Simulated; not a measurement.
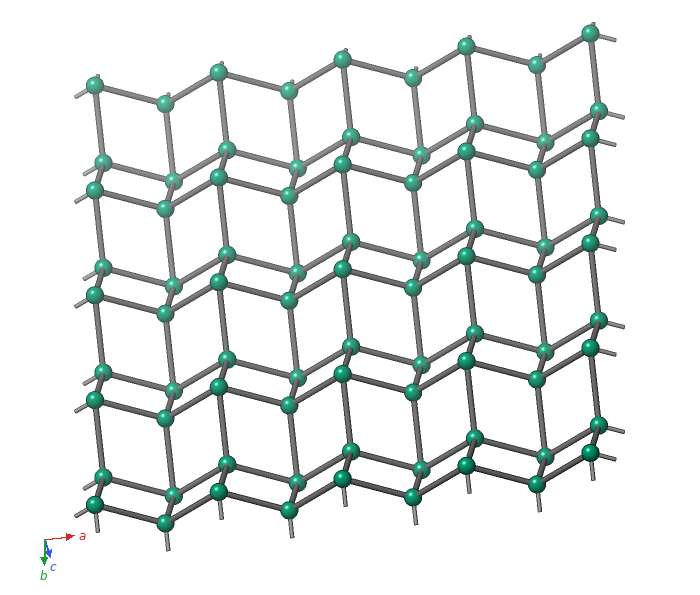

A cut-out of a periodic net derived from a crystal structure. Nodes are coloured by topological kind. One layer is drawn. Short stubs are edges that leave the cut-out.

Classify the net: periodicity, connectivity, name.

A uninodal 4-connected, two-periodic (layers) net. It is the sql net, known from the square lattice.

Give point symbol and coordination sequence.

4^4.6^2, sequence 4, 8, 12, 16, 20, 24.

The net was derived as follows. KAgSe (space group P4/nmm, No. 129). Coordinates: a calculation's input that goes back to an entry of the Crystallography Open Database (an earlier step may have relaxed or displaced it). Bonds are taken as Ag–Se below 3.1 Å; K is left out of the net, as the electropositive filling of the structure. Simplification: prune 0- and 1-connected atoms, fold 2-connected ones into links. Ag and Se are 4-connected nodes.

Time and hardware: the PBE single point behind this (18 atoms in its input) took 4.2 s (wall time) on 4 threads (processor not recorded). The program was a development build.
